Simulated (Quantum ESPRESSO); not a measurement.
**Run report: GaP, single-point calculation (part 1 of 3)**

System: GaP (4 atoms in the cell).
Method: Kohn-Sham DFT of a periodic cell, LDA, GBRV 1.5 LDA, no spin polarisation (Quantum ESPRESSO 7.5).

The structure derives from a Materials Project entry.

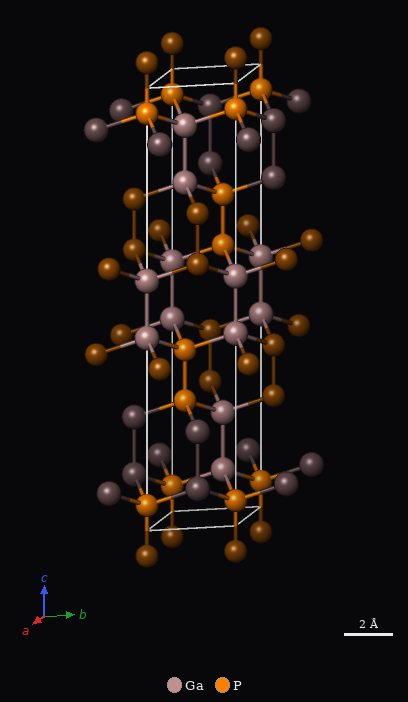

The structure (ball-and-stick view of the cell 3 times as large as that of the calculation, set on its symmetry axes, seen slightly off an axis; neighbours outside the cell are drawn fainter). An atom can appear more than once, as a periodic image.

Summary

```csv
quantity,value
outcome,converged
space group (tolerance 0.01 Å),R-3m (166)
electrons treated,48
free energy,−11716.5373 eV
Fermi energy,7.688 eV
gap on the k-point mesh,0.71 eV
pressure,−4.74 GPa
hardware,"2 threads of Intel Xeon (Granite Rapids), 16 GiB of memory available, shared host"
wall time,3.8 min (CPU time 7.7 min)
peak memory,0.64 GiB
```

The input
```
&CONTROL
  calculation = 'scf'
  prefix = 'pwscf'
  outdir = './tmp'
  pseudo_dir = './pseudo'
  tstress = .true.
  disk_io = 'nowf'
/
&SYSTEM
  ibrav = 0
  nat = 4
  ntyp = 2
  ecutwfc = 56
  ecutrho = 448
  nbnd = 33
  occupations = 'smearing'
  smearing = 'fd'
  degauss = 0.00367493
/
&ELECTRONS
  conv_thr = 8d-10
  electron_maxstep = 120
  mixing_beta = 0.5
/
ATOMIC_SPECIES
Ga    69.7230 ga_lda_v1.4.uspp.F.UPF
P     30.9738 p_lda_v1.5.uspp.F.UPF
CELL_PARAMETERS angstrom
   1.9430151755    1.1218003346    6.4308101003
  -1.9430151755    1.1218003346    6.4308101003
   0.0000000000   -2.2436006692    6.4308101003
ATOMIC_POSITIONS crystal
Ga     0.5646280000    0.5646280000    0.5646280000
Ga     0.4353720000    0.4353720000    0.4353720000
P      0.9426110000    0.9426110000    0.9426110000
P      0.0573890000    0.0573890000    0.0573890000
K_POINTS automatic
8 8 8 0 0 0
```

Launched with:
```bash
OMP_NUM_THREADS=1 mpirun -n 2 pw.x -nk 2 -in pw.in > pw.out
```

What the program printed
```
This program is part of the open-source Quantum ESPRESSO suite
     for quantum simulation of materials; please cite
         "P. Giannozzi et al., J. Phys.:Condens. Matter 21 395502 (2009);
         "P. Giannozzi et al., J. Phys.:Condens. Matter 29 465901 (2017);
         "P. Giannozzi et al., J. Chem. Phys. 152 154105 (2020);
          URL
     in publications or presentations arising from this work. More details at

     Message from routine setup:
     using ibrav=0 with symmetry is DISCOURAGED, use correct ibrav instead

     K-points division:     npool     =       2
     Subspace diagonalization in iterative solution of the eigenvalue problem:
     a serial algorithm will be used

     G-vector sticks info
     --------------------
     sticks:   dense  smooth     PW     G-vecs:    dense   smooth      PW
     Sum        3235    1619    497                90945    32313    5553

     Using Slab Decomposition

     bravais-lattice index     =            0
     lattice parameter (alat)  =      12.8708  a.u.
     unit-cell volume          =     567.5515 (a.u.)^3
     number of atoms/cell      =            4
     number of atomic types    =            2
     number of electrons       =        48.00
     number of Kohn-Sham states=           33
     kinetic-energy cutoff     =      56.0000  Ry
     charge density cutoff     =     448.0000  Ry
     scf convergence threshold =      8.0E-10
     mixing beta               =       0.5000
     number of iterations used =            8  plain     mixing
     Exchange-correlation=  SLA  PZ   NOGX NOGC
                           (   1   1   0   0   0   0   0)

     celldm(1)=  12.870833  celldm(2)=   0.000000  celldm(3)=   0.000000
     celldm(4)=   0.000000  celldm(5)=   0.000000  celldm(6)=   0.000000

     crystal axes: (cart. coord. in units of alat)
               a(1) = (   0.285278   0.164705   0.944187 )
               a(2) = (  -0.285278   0.164705   0.944187 )
               a(3) = (   0.000000  -0.329411   0.944187 )

     reciprocal axes: (cart. coord. in units 2 pi/alat)
               b(1) = (  1.752676  1.011908  0.353038 )
               b(2) = ( -1.752676  1.011908  0.353038 )
               b(3) = (  0.000000 -2.023816  0.353038 )

     PseudoPot. # 1 for Ga read from file:
     ga_lda_v1.4.uspp.F.UPF
     Pseudo is Ultrasoft + core correction, Zval = 19.0
     Generated by new atomic code, or converted to UPF format
     Using radial grid of  871 points,  6 beta functions with:
                l(1) =   0
                l(2) =   0
                l(3) =   1
                l(4) =   1
                l(5) =   2
                l(6) =   2
     Q(r) pseudized with  8 coefficients,  rinner =    1.250   1.250   1.250
                                                       1.250   1.250

     PseudoPot. # 2 for P  read from file:
     p_lda_v1.5.uspp.F.UPF
     Pseudo is Ultrasoft + core correction, Zval =  5.0
     Generated by new atomic code, or converted to UPF format
     Using radial grid of  903 points,  6 beta functions with:
                l(1) =   0
                l(2) =   0
                l(3) =   1
                l(4) =   1
                l(5) =   2
                l(6) =   2
     Q(r) pseudized with  8 coefficients,  rinner =    1.300   1.300   1.300
                                                       1.300   1.300

     atomic species   valence    mass     pseudopotential
     Ga               19.00    69.72300     Ga( 1.00)
     P                 5.00    30.97380     P ( 1.00)

     12 Sym. Ops., with inversion, found

   Cartesian axes

     site n.     atom                  positions (alat units)
         1        Ga     tau(   1) = (   0.0000000   0.0000000   1.5993428  )
         2        Ga     tau(   2) = (  -0.0000000  -0.0000000   1.2332174  )
         3        P      tau(   3) = (   0.0000000   0.0000000   2.6700024  )
         4        P      tau(   4) = (  -0.0000000  -0.0000000   0.1625578  )

     number of k points=    65  Fermi-Dirac smearing, width (Ry)=  0.0037
                       cart. coord. in units 2pi/alat
        k(    1) = (   0.0000000   0.0000000   0.0000000), wk =   0.0039062
        k(    2) = (   0.0000000  -0.2529770   0.0441297), wk =   0.0234375
        k(    3) = (   0.0000000  -0.5059539   0.0882594), wk =   0.0234375
        k(    4) = (   0.0000000  -0.7589309   0.1323891), wk =   0.0234375
        k(    5) = (  -0.0000000   1.0119079  -0.1765188), wk =   0.0117188
        k(    6) = (  -0.2190845  -0.1264885   0.0882594), wk =   0.0234375
        k(    7) = (  -0.2190845  -0.3794655   0.1323891), wk =   0.0468750
        k(    8) = (  -0.2190845  -0.6324424   0.1765188), wk =   0.0468750
        k(    9) = (  -0.2190845   1.1383964  -0.1323891), wk =   0.0468750
        k(   10) = (  -0.2190845   0.8854194  -0.0882594), wk =   0.0468750
        k(   11) = (  -0.2190845   0.6324424  -0.0441297), wk =   0.0468750
        k(   12) = (  -0.2190845   0.3794655   0.0000000), wk =   0.0234375
        k(   13) = (  -0.4381690  -0.2529770   0.1765188), wk =   0.0234375
        k(   14) = (  -0.4381690  -0.5059539   0.2206484), wk =   0.0468750
        k(   15) = (  -0.4381690   1.2648849  -0.0882594), wk =   0.0468750
        k(   16) = (  -0.4381690   1.0119079  -0.0441297), wk =   0.0468750
        k(   17) = (  -0.4381690   0.7589309   0.0000000), wk =   0.0234375
        k(   18) = (  -0.6572535  -0.3794655   0.2647781), wk =   0.0234375
        k(   19) = (  -0.6572535   1.3913733  -0.0441297), wk =   0.0468750
        k(   20) = (  -0.6572535   1.1383964   0.0000000), wk =   0.0234375
        k(   21) = (   0.8763379   0.5059539  -0.3530375), wk =   0.0117188
        k(   22) = (   0.0000000   0.0000000   0.1323891), wk =   0.0078125
        k(   23) = (   0.0000000  -0.2529770   0.1765188), wk =   0.0234375
        k(   24) = (   0.0000000  -0.5059539   0.2206484), wk =   0.0234375
        k(   25) = (  -0.0000000   1.2648849  -0.0882594), wk =   0.0234375
        k(   26) = (  -0.0000000   1.0119079  -0.0441297), wk =   0.0234375
        k(   27) = (  -0.0000000   0.7589309   0.0000000), wk =   0.0234375
        k(   28) = (  -0.0000000   0.5059539   0.0441297), wk =   0.0234375
        k(   29) = (  -0.2190845  -0.1264885   0.2206484), wk =   0.0234375
        k(   30) = (  -0.2190845  -0.3794655   0.2647781), wk =   0.0468750
        k(   31) = (  -0.2190845   1.3913733  -0.0441297), wk =   0.0468750
        k(   32) = (  -0.2190845   1.1383964   0.0000000), wk =   0.0468750
        k(   33) = (  -0.2190845   0.8854194   0.0441297), wk =   0.0468750
        k(   34) = (  -0.2190845   0.6324424   0.0882594), wk =   0.0468750
        k(   35) = (  -0.4381690  -0.2529770   0.3089078), wk =   0.0234375
        k(   36) = (  -0.4381690   1.5178618   0.0000000), wk =   0.0468750
        k(   37) = (  -0.4381690   1.2648849   0.0441297), wk =   0.0468750
        k(   38) = (  -0.4381690   1.0119079   0.0882594), wk =   0.0468750
        k(   39) = (  -0.4381690   0.7589309   0.1323891), wk =   0.0468750
        k(   40) = (   1.0954224   0.6324424  -0.3089078), wk =   0.0234375
        k(   41) = (   1.0954224   0.3794655  -0.2647781), wk =   0.0468750
        k(   42) = (   1.0954224   0.1264885  -0.2206484), wk =   0.0468750
        k(   43) = (   1.0954224  -0.1264885  -0.1765188), wk =   0.0234375
        k(   44) = (   0.8763379   0.5059539  -0.2206484), wk =   0.0234375
        k(   45) = (   0.8763379   0.2529770  -0.1765188), wk =   0.0468750
        k(   46) = (   0.6572535   0.3794655  -0.1323891), wk =   0.0234375
        k(   47) = (   0.0000000   0.0000000   0.2647781), wk =   0.0078125
        k(   48) = (   0.0000000  -0.2529770   0.3089078), wk =   0.0234375
        k(   49) = (  -0.0000000   1.5178618   0.0000000), wk =   0.0234375
        k(   50) = (  -0.0000000   1.2648849   0.0441297), wk =   0.0234375
        k(   51) = (  -0.0000000   1.0119079   0.0882594), wk =   0.0234375
        k(   52) = (  -0.2190845  -0.1264885   0.3530375), wk =   0.0234375
        k(   53) = (  -0.2190845   1.6443503   0.0441297), wk =   0.0468750
        k(   54) = (  -0.2190845   1.3913733   0.0882594), wk =   0.0468750
        k(   55) = (  -0.2190845   1.1383964   0.1323891), wk =   0.0468750
        k(   56) = (   1.3145069   0.7589309  -0.2647781), wk =   0.0234375
        k(   57) = (   1.3145069   0.5059539  -0.2206484), wk =   0.0468750
        k(   58) = (   1.3145069   0.2529770  -0.1765188), wk =   0.0234375
        k(   59) = (   1.0954224   0.6324424  -0.1765188), wk =   0.0234375
        k(   60) = (   0.0000000  -0.0000000   0.3971672), wk =   0.0078125
        k(   61) = (   0.0000000   1.7708388   0.0882594), wk =   0.0234375
        k(   62) = (   0.0000000   1.5178618   0.1323891), wk =   0.0234375
        k(   63) = (   1.5335914   0.8854194  -0.2206484), wk =   0.0234375
        k(   64) = (   1.5335914   0.6324424  -0.1765188), wk =   0.0234375
        k(   65) = (  -0.0000000   0.0000000  -0.5295563), wk =   0.0039062

     Dense  grid:    90945 G-vectors     FFT dimensions: (  90,  90,  90)

     Smooth grid:    32313 G-vectors     FFT dimensions: (  64,  64,  64)

     Initial potential from superposition of free atoms

     starting charge      45.9997, renormalised to      48.0000
     Starting wfcs are   32 randomized atomic wfcs +    1 random wfcs

     Self-consistent Calculation

     iteration #  1     ecut=    56.00 Ry     beta= 0.50
     Davidson diagonalization with overlap
     ethr =  1.00E-02,  avg # of iterations =  6.0

     total energy              =    -853.91547764 Ry
     estimated scf accuracy    <      13.97818451 Ry

     iteration #  2     ecut=    56.00 Ry     beta= 0.50
     Davidson diagonalization with overlap
     ethr =  1.00E-02,  avg # of iterations =  3.0

     total energy              =    -860.39631932 Ry
     estimated scf accuracy    <       6.20935468 Ry

     iteration #  3     ecut=    56.00 Ry     beta= 0.50
     Davidson diagonalization with overlap
     ethr =  1.00E-02,  avg # of iterations =  2.0

     total energy              =    -861.15137734 Ry
     estimated scf accuracy    <       0.59355723 Ry

     iteration #  4     ecut=    56.00 Ry     beta= 0.50
     Davidson diagonalization with overlap
     ethr =  1.24E-03,  avg # of iterations =  1.3

     total energy              =    -861.11701200 Ry
     estimated scf accuracy    <       0.15056512 Ry

     iteration #  5     ecut=    56.00 Ry     beta= 0.50
     Davidson diagonalization with overlap
     ethr =  3.14E-04,  avg # of iterations =  2.4

     total energy              =    -861.14879923 Ry
     estimated scf accuracy    <       0.00120314 Ry

     iteration #  6     ecut=    56.00 Ry     beta= 0.50
     Davidson diagonalization with overlap
     ethr =  2.51E-06,  avg # of iterations =  8.5

     total energy              =    -861.14932272 Ry
     estimated scf accuracy    <       0.00081746 Ry

     iteration #  7     ecut=    56.00 Ry     beta= 0.50
     Davidson diagonalization with overlap
     ethr =  1.70E-06,  avg # of iterations =  2.0

     total energy              =    -861.14957979 Ry
     estimated scf accuracy    <       0.00009053 Ry

     iteration #  8     ecut=    56.00 Ry     beta= 0.50
     Davidson diagonalization with overlap
     ethr =  1.89E-07,  avg # of iterations =  2.9

     total energy              =    -861.14960272 Ry
     estimated scf accuracy    <       0.00000038 Ry

     iteration #  9     ecut=    56.00 Ry     beta= 0.50
     Davidson diagonalization with overlap
     c_bands:  1 eigenvalues not converged
     ethr =  8.02E-10,  avg # of iterations =  9.6

     total energy              =    -861.14960524 Ry
     estimated scf accuracy    <       0.00000007 Ry

     iteration # 10     ecut=    56.00 Ry     beta= 0.50
     Davidson diagonalization with overlap
     ethr =  1.48E-10,  avg # of iterations =  2.5

     total energy              =    -861.14960540 Ry
     estimated scf accuracy    <       0.00000004 Ry

     iteration # 11     ecut=    56.00 Ry     beta= 0.50
     Davidson diagonalization with overlap
     ethr =  8.97E-11,  avg # of iterations =  2.0

     total energy              =    -861.14960541 Ry
     estimated scf accuracy    <          2.7E-09 Ry

     iteration # 12     ecut=    56.00 Ry     beta= 0.50
     Davidson diagonalization with overlap
     ethr =  5.57E-12,  avg # of iterations =  3.2

     End of self-consistent calculation

          k = 0.0000 0.0000 0.0000 (  4037 PWs)   bands (ev):

   -86.4629 -86.4629 -86.4620 -86.4620 -86.4452 -86.4330  -7.4903  -7.3616
    -7.3616  -7.3454  -7.3454  -7.2941  -7.2941  -7.1750  -7.1750  -7.1642
    -5.8086  -3.1076   0.1065   5.5355   5.5355   7.0413   7.3249   7.3249
     8.2836   8.6200  10.0046  10.9081  10.9081  11.6367  11.6367  15.1174
    15.5312

          k = 0.0000-0.2530 0.0441 (  4024 PWs)   bands (ev):

   -86.4629 -86.4629 -86.4620 -86.4620 -86.4452 -86.4330  -7.4869  -7.3795
    -7.3600  -7.3541  -7.3389  -7.2969  -7.2901  -7.1821  -7.1758  -7.1485
    -5.6519  -2.9643   0.2060   4.5398   5.3392   5.8816   6.7610   6.9431
     9.1731   9.4024  10.1339  11.1759  11.4250  11.5004  12.1592  15.2531
    15.9571

          k = 0.0000-0.5060 0.0883 (  4010 PWs)   bands (ev):

   -86.4630 -86.4629 -86.4620 -86.4620 -86.4452 -86.4330  -7.4798  -7.4172
    -7.3719  -7.3571  -7.3235  -7.3041  -7.2793  -7.1897  -7.1778  -7.1226
    -5.2287  -2.5603   0.3738   3.1973   3.9939   4.9408   6.0164   6.2678
     9.3520   9.8617  10.1504  12.1369  12.3810  12.5311  13.3909  14.3424
    15.3914

          k = 0.0000-0.7589 0.1324 (  4014 PWs)   bands (ev):

   -86.4630 -86.4629 -86.4621 -86.4620 -86.4452 -86.4330  -7.4741  -7.4496
    -7.3856  -7.3555  -7.3116  -7.3080  -7.2669  -7.1953  -7.1799  -7.1009
    -4.6966  -2.0329   0.2260   2.4161   2.7196   4.6135   5.1067   5.7584
     8.9579   9.9005  10.6441  11.8903  13.1073  13.5279  14.1019  14.2749
    14.9400

          k =-0.0000 1.0119-0.1765 (  4034 PWs)   bands (ev):

   -86.4630 -86.4629 -86.4621 -86.4620 -86.4452 -86.4330  -7.4707  -7.4638
    -7.3902  -7.3551  -7.3148  -7.3017  -7.2613  -7.1975  -7.1808  -7.0927
    -4.4168  -1.7706   0.0572   1.7009   2.8469   4.4928   4.5999   5.5752
     8.8172   9.9243  10.8441  11.6950  13.4588  13.5092  13.6104  13.9248
    16.5552

          k =-0.2191-0.1265 0.0883 (  4025 PWs)   bands (ev):

   -86.4629 -86.4629 -86.4620 -86.4620 -86.4452 -86.4330  -7.4868  -7.3775
    -7.3608  -7.3556  -7.3387  -7.2969  -7.2902  -7.1834  -7.1751  -7.1486
    -5.6423  -3.0045   0.2775   4.5917   5.2884   5.6419   6.8579   7.0670
     9.0055   9.3861  10.4321  11.1309  11.2430  11.5241  12.3456  15.0174
    15.7774

          k =-0.2191-0.3795 0.1324 (  4015 PWs)   bands (ev):

   -86.4630 -86.4629 -86.4620 -86.4620 -86.4452 -86.4330  -7.4812  -7.4031
    -7.3710  -7.3558  -7.3307  -7.2995  -7.2844  -7.1895  -7.1768  -7.1297
    -5.3443  -2.7590   0.4681   3.6481   4.2662   4.9631   5.9896   6.6412
     9.5704  10.2513  10.2732  11.3760  11.5909  12.3273  13.3372  14.2561
    14.8646

          k =-0.2191-0.6324 0.1765 (  4018 PWs)   bands (ev):

   -86.4630 -86.4630 -86.4620 -86.4620 -86.4452 -86.4330  -7.4737  -7.4364
    -7.3841  -7.3538  -7.3232  -7.3004  -7.2747  -7.1941  -7.1800  -7.1076
    -4.8556  -2.2816   0.4748   2.8933   2.9150   4.4138   4.9319   6.0552
     9.7501  10.0399  11.1351  11.9500  12.3884  12.7867  12.8545  14.7075
    15.3972

          k =-0.2191 1.1384-0.1324 (  4023 PWs)   bands (ev):

   -86.4630 -86.4630 -86.4621 -86.4620 -86.4452 -86.4330  -7.4676  -7.4587
    -7.3916  -7.3538  -7.3218  -7.2973  -7.2663  -7.1961  -7.1827  -7.0939
    -4.4243  -1.7839   0.1619   1.8160   2.8641   4.1084   4.3390   5.5864
     9.5893  10.2861  11.1402  11.7668  12.0283  13.1754  14.3492  14.8802
    15.2197

          k =-0.2191 0.8854-0.0883 (  4022 PWs)   bands (ev):

   -86.4630 -86.4630 -86.4621 -86.4620 -86.4452 -86.4330  -7.4714  -7.4544
    -7.3925  -7.3543  -7.3214  -7.2972  -7.2663  -7.1957  -7.1828  -7.0938
    -4.4409  -1.6792   0.0392   1.8100   2.8476   4.0437   4.3617   5.7430
     9.5850  10.4391  10.8248  12.0407  12.0638  13.1933  13.8376  14.6658
    15.8332

          k =-0.2191 0.6324-0.0441 (  4018 PWs)   bands (ev):

   -86.4630 -86.4629 -86.4620 -86.4620 -86.4452 -86.4330  -7.4757  -7.4340
    -7.3852  -7.3547  -7.3224  -7.3001  -7.2746  -7.1930  -7.1802  -7.1075
    -4.8868  -2.1198   0.2296   2.8480   3.0079   4.3059   4.9444   6.3756
     9.6827  10.2696  10.7079  12.0051  12.4584  12.6539  13.5296  13.9578
    15.0959

          k =-0.2191 0.3795 0.0000 (  4019 PWs)   bands (ev):

   -86.4630 -86.4629 -86.4620 -86.4620 -86.4452 -86.4330  -7.4818  -7.4040
    -7.3704  -7.3557  -7.3304  -7.2994  -7.2843  -7.1879  -7.1773  -7.1296
    -5.3696  -2.6450   0.2675   3.6378   4.4086   4.9511   5.8916   6.8891
     9.5174  10.1529  10.4876  11.0067  11.5371  12.3625  13.3541  14.8432
    14.9972

          k =-0.4382-0.2530 0.1765 (  4013 PWs)   bands (ev):

   -86.4630 -86.4629 -86.4620 -86.4620 -86.4452 -86.4330  -7.4795  -7.4061
    -7.3801  -7.3598  -7.3228  -7.3039  -7.2794  -7.1959  -7.1754  -7.1226
    -5.1965  -2.6759   0.5689   3.1635   3.7661   4.7892   6.5050   6.5943
     8.8303   9.3226  10.9058  11.4657  11.8668  12.9587  13.5526  13.9635
    15.6580

          k =-0.4382-0.5060 0.2206 (  4008 PWs)   bands (ev):

   -86.4630 -86.4629 -86.4620 -86.4620 -86.4452 -86.4330  -7.4740  -7.4244
    -7.3928  -7.3566  -7.3221  -7.3002  -7.2749  -7.2002  -7.1774  -7.1077
    -4.8368  -2.3223   0.5552   2.3150   3.3142   4.2294   5.5005   6.3363
     9.2940   9.8436  10.7933  11.3171  11.7748  12.9665  13.7365  15.3840
    15.5393

          k =-0.4382 1.2649-0.0883 (  4023 PWs)   bands (ev):

   -86.4630 -86.4630 -86.4621 -86.4620 -86.4452 -86.4330  -7.4659  -7.4452
    -7.3992  -7.3516  -7.3301  -7.2906  -7.2737  -7.1989  -7.1823  -7.0952
    -4.4231  -1.7936   0.3319   1.5569   3.0806   3.7904   4.2273   5.9922
     9.4918  10.3296  10.9781  11.9476  12.3120  13.1725  13.4437  15.4310
    15.9469

          k =-0.4382 1.0119-0.0441 (  4011 PWs)   bands (ev):
```
